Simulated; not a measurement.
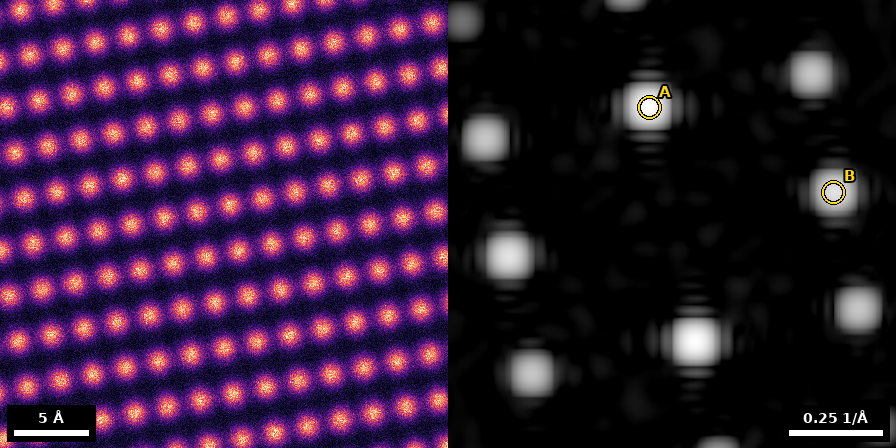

Z-contrast image of a crystal. The image is simulated as a sum over atoms of Z^1.7, blurred by a 1.30 Å probe (no channelling). The probe carries 25 % of its weight in a tail 2.5 times as wide. Shot noise was added.

The right panel is the modulus of the image's Fourier transform on a logarithmic scale.

> Which lattice spacings do the marked spots stand for, and what angle do A and B enclose?

A: 3.1 Å, B: 2.2 Å; A and B enclose about 90°.

The crystal is Ca (I4/mmm, No. 139) along [101]; the spots are (1 0 -1) and (0 -2 0). Model: the end point of a relaxation with DFT r2SCAN, scalar-relativistic, plane waves, PAW.

Run time: the r2SCAN cell relaxation behind this (8 atoms in its input) needed 14 min of wall time on one thread (processor not recorded). The program was a development build.
